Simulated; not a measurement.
System: a (101) slab cut from TlF (I4/mmm), ended by Tl above and F below, 8 atoms in the cell.

```
F Tl
1.0
     3.90535    0.00000    0.00000
    -1.95268    3.38644    0.00000
     0.00000    0.00000   26.16757
F Tl
4 4
Cartesian
  1.9527 1.1171 7.3306
  1.9527 3.3728 10.7669
  0.0000 2.2431 14.3211
  1.9527 1.1148 17.9001
  0.0000 2.2472 8.2589
  1.9527 1.1163 11.8114
  1.9527 3.3730 15.3617
  0.0000 2.2446 18.9195
```

Method: DFT PBEsol, spin-orbit coupling, plane waves, PAW, 9×9×1 k mesh, 420 eV cutoff, Gaussian smearing of 0.05 eV.

Predict the main features of the band structure. The path is M–Γ–K–M.

A metal: bands cross the Fermi level along this path. The last band that the electron count would fill rises to 0.07 eV above the Fermi level at K, leaving holes there, and the next band dips to 0.21 eV below it at Γ, holding electrons: an overlap of 0.28 eV, small enough to call it a semimetal. Bands cross the Fermi level on every line of the path.

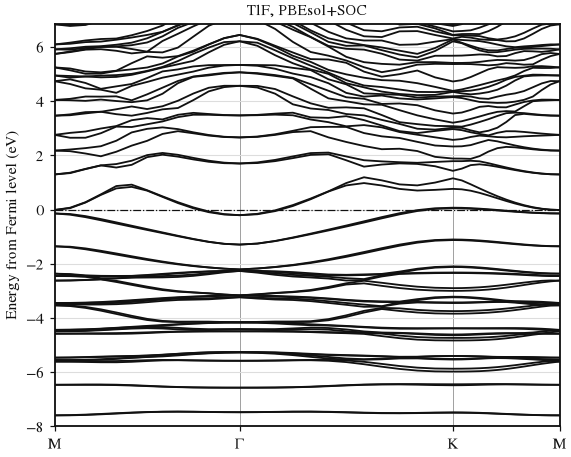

Band structure. Energies are counted from the Fermi level.

Run time: the PBEsol single point with spin-orbit coupling behind this (8 atoms in its input) took 6.1 min (wall time) on 2 threads of Intel Xeon Platinum 8488C (Sapphire Rapids), with a peak memory of 2.9 GiB. The host was shared, so the time is rough. The program was a development build.
